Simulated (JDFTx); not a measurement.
# Geometry relaxation of MnAs (part 3 of 3)

The same run, continued: MnAs (P6₃/mmc, 4 atoms in the cell); Kohn-Sham DFT of a periodic cell, PBE with D2, PseudoDojo-SR-PBE-0.5-standard, spin-polarised (JDFTx 1.7.0 (patched build)); cutoff 1306.15 eV, 2×2×1 k-mesh, fermi-dirac of 0.05 eV, collinear spins. The structure derives from an entry of the Crystallography Open Database. The settings are looser than a standard set-up, so the numbers are not reference values.

Geometry of the input (Å; fractional positions):
```
3.7100  0.0000  0.0000
-1.8550  3.2130  0.0000
0.0000  0.0000  5.6910
As 0.6667  0.3333  0.7500
As 0.3333  0.6667  0.2500
Mn 0.0000  0.0000  0.5000
Mn 0.0000  0.0000  0.0000
```

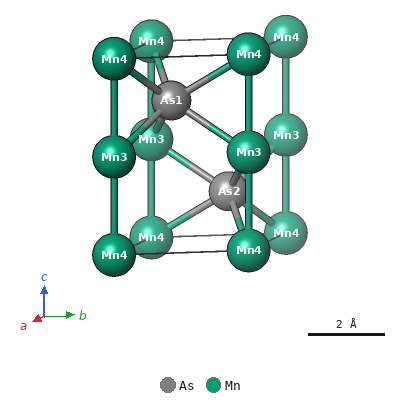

The geometry at step 4 of the log (ball-and-stick view of the cell of the calculation, seen slightly off an axis; atoms are numbered from 1 in the order of the input).

Log, continued
```
-------- Electronic minimization -----------
Will mix electronic density at each iteration.
	FillingsUpdate:  mu: +0.557951842  nElectrons: 60.000000  magneticMoment: [ Abs: 6.59578  Tot: +6.05381 ]
	FillingsUpdate:  mu: +0.555868610  nElectrons: 60.000000  magneticMoment: [ Abs: 6.57992  Tot: +6.03802 ]
SCF: Cycle:  0   F: -399.791722353771320   dF: -5.444e-05   |Residual|: 3.020e-03   |deigs|: 1.860e-05
	FillingsUpdate:  mu: +0.556220295  nElectrons: 60.000000  magneticMoment: [ Abs: 6.58573  Tot: +6.04529 ]
SCF: Cycle:  1   F: -399.791723705872528   dF: -1.352e-06   |Residual|: 2.235e-03   |deigs|: 3.395e-04
	FillingsUpdate:  mu: +0.556057174  nElectrons: 60.000000  magneticMoment: [ Abs: 6.58959  Tot: +6.05098 ]
[... 5 further cycles ...]
SCF: Cycle:  7   F: -399.791728883787016   dF: -7.504e-10   |Residual|: 7.656e-06   |deigs|: 8.404e-07
	FillingsUpdate:  mu: +0.556106777  nElectrons: 60.000000  magneticMoment: [ Abs: 6.59024  Tot: +6.05664 ]
SCF: Cycle:  8   F: -399.791728884133477   dF: -3.465e-10   |Residual|: 4.660e-06   |deigs|: 2.650e-07
SCF: Converged (|Delta E|<1.000000e-09 for 2 iters).

Setting wave functions to eigenvectors of Hamiltonian
# Lattice vectors:
R =
[      6.99094     -3.49547            0  ]
[            0      6.05433            0  ]
[            0            0      9.90837  ]
unit cell volume = 419.376

# Strain tensor in Cartesian coordinates:
[  -0.00284536            0            0  ]
[            0  -0.00284536            0  ]
[            0            0   -0.0786711  ]

# Stress tensor in Cartesian coordinates [Eh/a0^3]:
[ -2.35917e-06            0            0  ]
[            0 -2.35917e-06            0  ]
[            0            0  7.61931e-06  ]

# Ionic positions in cartesian coordinates:
ion As   3.495467728403029   2.018109233924350   7.431276438047968 1
ion As  -0.000000000024929   4.036218467848699   2.477092146015989 1
ion Mn  -0.000000000024929   0.000000000000000   4.954184292031978 1
ion Mn  -0.000000000024929   0.000000000000000  -0.000000000000000 1

# Forces in Cartesian coordinates:
force As   0.000000000000000   0.000000000000000  -0.000000000000000 1
force As   0.000000000000000  -0.000000000000000   0.000000000000000 1
force Mn   0.000000000000000  -0.000000000000000  -0.000000000000000 1
force Mn  -0.000000000000000  -0.000000000000000   0.000000000000000 1

# Energy components:
   Eewald =     -268.2633651523935896
       EH =      111.9450683629576133
     Eloc =     -319.6670907169119573
      Enl =     -119.2416312200368367
     EvdW =       -0.0545483638938613
      Exc =      -84.3033552672831519
 Exc_core =       30.2852845540442388
       KE =      249.5088389850675412
-------------------------------------
     Etot =     -399.7907988184500709
       TS =        0.0009300656834284
-------------------------------------
        F =     -399.7917288841334766

LatticeMinimize: Iter:   5  F: -399.791728884133477  |grad|_K:  4.526e-04  alpha:  1.000e+00  linmin: -8.607e-01

#--- Lowdin population analysis ---
# oxidation-state As -0.506 -0.506
# magnetic-moments As -0.134 -0.134
# oxidation-state Mn +0.646 +0.646
# magnetic-moments Mn +3.178 +3.178

-------- Electronic minimization -----------
Will mix electronic density at each iteration.
	FillingsUpdate:  mu: +0.556106777  nElectrons: 60.000000  magneticMoment: [ Abs: 6.58763  Tot: +6.05423 ]
	FillingsUpdate:  mu: +0.556305068  nElectrons: 60.000000  magneticMoment: [ Abs: 6.59011  Tot: +6.05664 ]
SCF: Cycle:  0   F: -399.791730607418287   dF: -3.370e-06   |Residual|: 5.692e-04   |deigs|: 1.018e-06
	FillingsUpdate:  mu: +0.556308264  nElectrons: 60.000000  magneticMoment: [ Abs: 6.59019  Tot: +6.05820 ]
SCF: Cycle:  1   F: -399.791730763799308   dF: -1.564e-07   |Residual|: 1.943e-04   |deigs|: 1.889e-05
	FillingsUpdate:  mu: +0.556315886  nElectrons: 60.000000  magneticMoment: [ Abs: 6.59017  Tot: +6.05889 ]
[... 3 further cycles ...]
SCF: Cycle:  5   F: -399.791730816467009   dF: -8.853e-10   |Residual|: 7.577e-06   |deigs|: 4.840e-07
	FillingsUpdate:  mu: +0.556316802  nElectrons: 60.000000  magneticMoment: [ Abs: 6.58991  Tot: +6.05956 ]
SCF: Cycle:  6   F: -399.791730817005941   dF: -5.389e-10   |Residual|: 4.971e-06   |deigs|: 5.574e-07
SCF: Converged (|Delta E|<1.000000e-09 for 2 iters).

Setting wave functions to eigenvectors of Hamiltonian
# Lattice vectors:
R =
[      6.99328     -3.49664            0  ]
[            0      6.05636            0  ]
[            0            0      9.89779  ]
unit cell volume = 419.209

# Strain tensor in Cartesian coordinates:
[  -0.00251066            0            0  ]
[            0  -0.00251066            0  ]
[            0            0   -0.0796551  ]

# Stress tensor in Cartesian coordinates [Eh/a0^3]:
[ -1.67889e-06            0            0  ]
[            0 -1.67889e-06            0  ]
[            0            0 -1.47856e-06  ]

# Ionic positions in cartesian coordinates:
ion As   3.496640984207686   2.018786613478975   7.423339522691886 1
ion As  -0.000000000024937   4.037573226957949   2.474446507563961 1
ion Mn  -0.000000000024937   0.000000000000000   4.948893015127923 1
ion Mn  -0.000000000024937   0.000000000000000  -0.000000000000000 1

# Forces in Cartesian coordinates:
force As  -0.000000000000000   0.000000000000000  -0.000000000000000 1
force As  -0.000000000000000   0.000000000000000  -0.000000000000000 1
force Mn  -0.000000000000000  -0.000000000000000   0.000000000000000 1
force Mn  -0.000000000000000  -0.000000000000000  -0.000000000000000 1

# Energy components:
   Eewald =     -268.2886787957532988
       EH =      111.9340363924266626
     Eloc =     -319.6310573993197863
      Enl =     -119.2396764980898354
     EvdW =       -0.0545385127242027
      Exc =      -84.3038966693293759
 Exc_core =       30.2852845724905748
       KE =      249.5077354399785179
-------------------------------------
     Etot =     -399.7907914703206416
       TS =        0.0009393466852947
-------------------------------------
        F =     -399.7917308170059414

LatticeMinimize: Iter:   6  F: -399.791730817005941  |grad|_K:  1.521e-04  alpha:  1.000e+00  linmin:  1.383e-01

#--- Lowdin population analysis ---
# oxidation-state As -0.506 -0.506
# magnetic-moments As -0.133 -0.133
# oxidation-state Mn +0.646 +0.646
# magnetic-moments Mn +3.179 +3.179

-------- Electronic minimization -----------
Will mix electronic density at each iteration.
	FillingsUpdate:  mu: +0.556316802  nElectrons: 60.000000  magneticMoment: [ Abs: 6.59358  Tot: +6.06293 ]
	FillingsUpdate:  mu: +0.555927891  nElectrons: 60.000000  magneticMoment: [ Abs: 6.59016  Tot: +6.05956 ]
SCF: Cycle:  0   F: -399.791730861237284   dF: -2.734e-07   |Residual|: 2.768e-04   |deigs|: 6.087e-08
	FillingsUpdate:  mu: +0.555961643  nElectrons: 60.000000  magneticMoment: [ Abs: 6.59106  Tot: +6.06009 ]
SCF: Cycle:  1   F: -399.791730876816302   dF: -1.558e-08   |Residual|: 2.327e-04   |deigs|: 3.603e-05
	FillingsUpdate:  mu: +0.555946915  nElectrons: 60.000000  magneticMoment: [ Abs: 6.59152  Tot: +6.06058 ]
[... 2 further cycles ...]
SCF: Cycle:  4   F: -399.791730933990380   dF: -5.257e-10   |Residual|: 8.494e-06   |deigs|: 1.157e-06
	FillingsUpdate:  mu: +0.555950474  nElectrons: 60.000000  magneticMoment: [ Abs: 6.59187  Tot: +6.06122 ]
SCF: Cycle:  5   F: -399.791730934093266   dF: -1.029e-10   |Residual|: 2.664e-06   |deigs|: 3.626e-07
SCF: Converged (|Delta E|<1.000000e-09 for 2 iters).

Setting wave functions to eigenvectors of Hamiltonian
# Lattice vectors:
R =
[      6.99464     -3.49732            0  ]
[            0      6.05754            0  ]
[            0            0      9.89945  ]
unit cell volume = 419.443

# Strain tensor in Cartesian coordinates:
[  -0.00231687            0            0  ]
[            0  -0.00231687            0  ]
[            0            0   -0.0795001  ]

# Stress tensor in Cartesian coordinates [Eh/a0^3]:
[  5.23369e-07            0            0  ]
[            0  5.23369e-07            0  ]
[            0            0   1.1025e-06  ]

# Ionic positions in cartesian coordinates:
ion As   3.497320297470245   2.019178815173964   7.424589881496967 1
ion As  -0.000000000024942   4.038357630347929   2.474863293832322 1
ion Mn  -0.000000000024942   0.000000000000000   4.949726587664644 1
ion Mn  -0.000000000024942   0.000000000000000  -0.000000000000000 1

# Forces in Cartesian coordinates:
force As   0.000000000000000  -0.000000000000000   0.000000000000000 1
force As   0.000000000000000   0.000000000000000  -0.000000000000000 1
force Mn   0.000000000000000  -0.000000000000000   0.000000000000000 1
force Mn  -0.000000000000000  -0.000000000000000   0.000000000000000 1

# Energy components:
   Eewald =     -268.2386886529429262
       EH =      111.9620369110565292
     Eloc =     -319.7078430655626562
      Enl =     -119.2398596963030570
     EvdW =       -0.0545065550775885
      Exc =      -84.3031428129478400
 Exc_core =       30.2852845905316954
       KE =      249.5059334142947023
-------------------------------------
     Etot =     -399.7907858669512393
       TS =        0.0009450671420163
-------------------------------------
        F =     -399.7917309340932661

LatticeMinimize: Iter:   7  F: -399.791730934093266  |grad|_K:  7.227e-05  alpha:  1.000e+00  linmin:  9.091e-01

#--- Lowdin population analysis ---
# oxidation-state As -0.506 -0.506
# magnetic-moments As -0.133 -0.133
# oxidation-state Mn +0.647 +0.647
# magnetic-moments Mn +3.180 +3.180

-------- Electronic minimization -----------
Will mix electronic density at each iteration.
	FillingsUpdate:  mu: +0.555950474  nElectrons: 60.000000  magneticMoment: [ Abs: 6.59081  Tot: +6.06026 ]
	FillingsUpdate:  mu: +0.556060064  nElectrons: 60.000000  magneticMoment: [ Abs: 6.59180  Tot: +6.06123 ]
SCF: Cycle:  0   F: -399.791730952150942   dF: -2.227e-08   |Residual|: 6.957e-05   |deigs|: 6.004e-09
	FillingsUpdate:  mu: +0.556051355  nElectrons: 60.000000  magneticMoment: [ Abs: 6.59155  Tot: +6.06116 ]
SCF: Cycle:  1   F: -399.791730956173069   dF: -4.022e-09   |Residual|: 6.084e-05   |deigs|: 9.822e-06
	FillingsUpdate:  mu: +0.556055126  nElectrons: 60.000000  magneticMoment: [ Abs: 6.59145  Tot: +6.06105 ]
SCF: Cycle:  2   F: -399.791730960021255   dF: -3.848e-09   |Residual|: 1.295e-05   |deigs|: 5.487e-06
	FillingsUpdate:  mu: +0.556054526  nElectrons: 60.000000  magneticMoment: [ Abs: 6.59137  Tot: +6.06097 ]
SCF: Cycle:  3   F: -399.791730960104871   dF: -8.362e-11   |Residual|: 5.721e-06   |deigs|: 7.502e-07
	FillingsUpdate:  mu: +0.556054657  nElectrons: 60.000000  magneticMoment: [ Abs: 6.59135  Tot: +6.06093 ]
SCF: Cycle:  4   F: -399.791730960122720   dF: -1.785e-11   |Residual|: 1.802e-06   |deigs|: 2.624e-07
SCF: Converged (|Delta E|<1.000000e-09 for 2 iters).

Setting wave functions to eigenvectors of Hamiltonian
# Lattice vectors:
R =
[      6.99437     -3.49719            0  ]
[            0      6.05731            0  ]
[            0            0      9.89861  ]
unit cell volume = 419.375

# Strain tensor in Cartesian coordinates:
[  -0.00235476            0            0  ]
[            0  -0.00235476            0  ]
[            0            0   -0.0795782  ]

# Stress tensor in Cartesian coordinates [Eh/a0^3]:
[ -7.74308e-08            0            0  ]
[            0 -7.74308e-08            0  ]
[            0            0  3.79756e-08  ]

# Ionic positions in cartesian coordinates:
ion As   3.497187496729063   2.019102142630298   7.423960165732682 1
ion As  -0.000000000024941   4.038204285260595   2.474653388577560 1
ion Mn  -0.000000000024941   0.000000000000000   4.949306777155121 1
ion Mn  -0.000000000024941   0.000000000000000  -0.000000000000000 1

# Forces in Cartesian coordinates:
force As   0.000000000000000   0.000000000000000  -0.000000000000000 1
force As   0.000000000000000  -0.000000000000000   0.000000000000000 1
force Mn   0.000000000000000   0.000000000000000   0.000000000000000 1
force Mn   0.000000000000000  -0.000000000000000  -0.000000000000000 1

# Energy components:
   Eewald =     -268.2527221298915947
       EH =      111.9543041850250518
     Eloc =     -319.6864118289152543
      Enl =     -119.2397485743693437
     EvdW =       -0.0545145327699795
      Exc =      -84.3033631378195594
 Exc_core =       30.2852845864455169
       KE =      249.5063844326785443
-------------------------------------
     Etot =     -399.7907869996167278
       TS =        0.0009439605060021
-------------------------------------
        F =     -399.7917309601227203

LatticeMinimize: Iter:   8  F: -399.791730960122720  |grad|_K:  6.307e-06  alpha:  1.000e+00  linmin:  2.286e-01
LatticeMinimize: Converged (|Delta F|<1.000000e-06 for 2 iters).

#--- Lowdin population analysis ---
# oxidation-state As -0.506 -0.506
# magnetic-moments As -0.133 -0.133
# oxidation-state Mn +0.647 +0.647
# magnetic-moments Mn +3.180 +3.180

Dumping 'run.eigStats' ...
	eMin: -2.417189 at state 0 ( [ +0.000000 +0.000000 +0.000000 ] spin 1 )
	HOMO: +0.536918 at state 1 ( [ +0.000000 +0.500000 +0.000000 ] spin 1 )
	mu  : +0.556055
	LUMO: +0.556650 at state 2 ( [ +0.000000 +0.000000 +0.000000 ] spin -1 )
	eMax: +1.052147 at state 3 ( [ +0.000000 +0.500000 +0.000000 ] spin -1 )
	HOMO-LUMO gap: +0.019732
	Optical gap  : +0.022849 at state 2 ( [ +0.000000 +0.000000 +0.000000 ] spin -1 )
Done!
```

Trajectory as extended XYZ (Å, eV, eV/Å), 9 frames, from step=0 to step=8
```
4
Lattice="3.7100 0.0000 0.0000 -1.8550 3.2130 0.0000 0.0000 0.0000 5.6910" Properties=species:S:1:pos:R:3:forces:R:3 step=0 energy=-10878.64589
As    1.8550    1.0710    4.2683    0.0000   0.0000   0.0000
As    0.0000    2.1420    1.4227    0.0000   0.0000   0.0000
Mn    0.0000    0.0000    2.8455    0.0000   0.0000   0.0000
Mn    0.0000    0.0000    0.0000    0.0000   0.0000   0.0000
4
Lattice="3.6968 0.0000 0.0000 -1.8484 3.2015 0.0000 0.0000 0.0000 5.6263" Properties=species:S:1:pos:R:3:forces:R:3 step=1 energy=-10878.72090
As    1.8484    1.0672    4.2197    0.0000   0.0000   0.0000
As    0.0000    2.1344    1.4066    0.0000   0.0000   0.0000
Mn    0.0000    0.0000    2.8132    0.0000   0.0000   0.0000
Mn    0.0000    0.0000    0.0000    0.0000   0.0000   0.0000
4
Lattice="3.6597 0.0000 0.0000 -1.8298 3.1694 0.0000 0.0000 0.0000 5.4002" Properties=species:S:1:pos:R:3:forces:R:3 step=2 energy=-10878.84656
As    1.8298    1.0565    4.0501    0.0000   0.0000   0.0000
As    0.0000    2.1129    1.3500    0.0000   0.0000   0.0000
Mn    0.0000    0.0000    2.7001    0.0000   0.0000   0.0000
Mn    0.0000    0.0000    0.0000    0.0000   0.0000   0.0000
4
Lattice="3.6876 0.0000 0.0000 -1.8438 3.1936 0.0000 0.0000 0.0000 5.3309" Properties=species:S:1:pos:R:3:forces:R:3 step=3 energy=-10878.87300
As    1.8438    1.0645    3.9982    0.0000   0.0000   0.0000
As    0.0000    2.1291    1.3327    0.0000   0.0000   0.0000
Mn    0.0000    0.0000    2.6655    0.0000   0.0000   0.0000
Mn    0.0000    0.0000    0.0000    0.0000   0.0000   0.0000
4
Lattice="3.6896 0.0000 0.0000 -1.8448 3.1953 0.0000 0.0000 0.0000 5.2576" Properties=species:S:1:pos:R:3:forces:R:3 step=4 energy=-10878.88595
As    1.8448    1.0651    3.9432    0.0000   0.0000   0.0000
As    0.0000    2.1302    1.3144    0.0000   0.0000   0.0000
Mn    0.0000    0.0000    2.6288    0.0000   0.0000   0.0000
Mn    0.0000    0.0000    0.0000    0.0000   0.0000   0.0000
4
Lattice="3.6994 0.0000 0.0000 -1.8497 3.2038 0.0000 0.0000 0.0000 5.2433" Properties=species:S:1:pos:R:3:forces:R:3 step=5 energy=-10878.88715
As    1.8497    1.0679    3.9325    0.0000   0.0000   0.0000
As    0.0000    2.1359    1.3108    0.0000   0.0000   0.0000
Mn    0.0000    0.0000    2.6216    0.0000   0.0000   0.0000
Mn    0.0000    0.0000    0.0000    0.0000   0.0000   0.0000
4
Lattice="3.7007 0.0000 0.0000 -1.8503 3.2049 0.0000 0.0000 0.0000 5.2377" Properties=species:S:1:pos:R:3:forces:R:3 step=6 energy=-10878.88721
As    1.8503    1.0683    3.9283    0.0000   0.0000   0.0000
As    0.0000    2.1366    1.3094    0.0000   0.0000   0.0000
Mn    0.0000    0.0000    2.6188    0.0000   0.0000   0.0000
Mn    0.0000    0.0000    0.0000    0.0000   0.0000   0.0000
4
Lattice="3.7014 0.0000 0.0000 -1.8507 3.2055 0.0000 0.0000 0.0000 5.2386" Properties=species:S:1:pos:R:3:forces:R:3 step=7 energy=-10878.88721
As    1.8507    1.0685    3.9289    0.0000   0.0000   0.0000
As    0.0000    2.1370    1.3096    0.0000   0.0000   0.0000
Mn    0.0000    0.0000    2.6193    0.0000   0.0000   0.0000
Mn    0.0000    0.0000    0.0000    0.0000   0.0000   0.0000
4
Lattice="3.7013 0.0000 0.0000 -1.8506 3.2054 0.0000 0.0000 0.0000 5.2381" Properties=species:S:1:pos:R:3:forces:R:3 step=8 energy=-10878.88721
As    1.8506    1.0685    3.9286    0.0000   0.0000   0.0000
As    0.0000    2.1369    1.3095    0.0000   0.0000   0.0000
Mn    0.0000    0.0000    2.6191    0.0000   0.0000   0.0000
Mn    0.0000    0.0000    0.0000    0.0000   0.0000   0.0000
```

Results in brief

- outcome: converged
- space group (tolerance 0.01 Å): P6₃/mmc (194)
- electrons treated: 60
- free energy: −10878.8872 eV
- Fermi energy: 15.131 eV
- gap on the k-point mesh: none (metallic)
- net moment of the cell: 6.06 μB
- integrated absolute moment: 6.59 μB
- pressure: 0.00 GPa
- final volume: 62.14 Å³
- largest force (length of the vector) at the end: under 0.001 eV/Å
- final cell: a = 3.701 Å, b = 3.701 Å, c = 5.238 Å, α = 90.00°, β = 90.00°, γ = 120.00°
- hardware: 1 thread of AMD EPYC (Zen 5), 32 GiB of memory available, shared host

Settings noted for this run: dispersion set to D2. The settings depart from the standard set-up of this series, which can bear on the numbers. Points of doubt noted for this run: coarse mesh.
